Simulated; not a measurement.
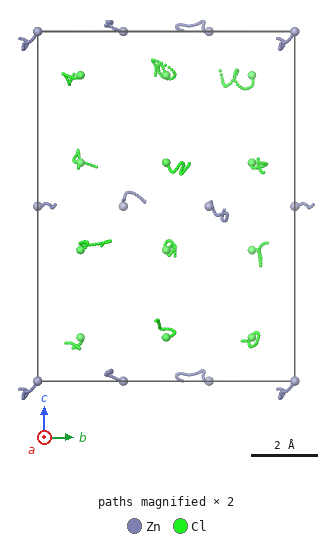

First-principles dynamics of an 18-atom cell of ZnCl$_{2}$ (set up in P4_2/nmc), 222 fs long. Dots mark each atom's position at evenly spaced times, in the colour of its element; spheres stand at the starting positions. The excursions are magnified 2 times. Seen along the a axis in the simulation cell.

These are results of an electronic-structure code, DFT PBEsol, scalar-relativistic, plane waves, PAW, not measurements. Run with plane-wave cutoff 420 eV; k-point mesh 2 × 2 × 1; Fermi-Dirac smearing 0.0388 eV; volume 1.01 times that of the reference cell; Langevin thermostat and barostat (NPT); set temperature 450 K; time step 6 fs; friction 0.005 per fs; target pressure 0 GPa.

### Describe the motion.

In the second half of the run the atoms are, in the root-mean-square, this far from where they began (common drift taken out): Zn 0.31 Å, Cl 0.26 Å. That is small against the typical shortest distance between atoms in the first frame, about 2.3 Å: the atoms vibrate about their sites and the arrangement holds. The time step of 6 fs is long for the fastest vibrations here (lightest element chlorine).

The run took of the order of 8 core-minutes on a shared host.
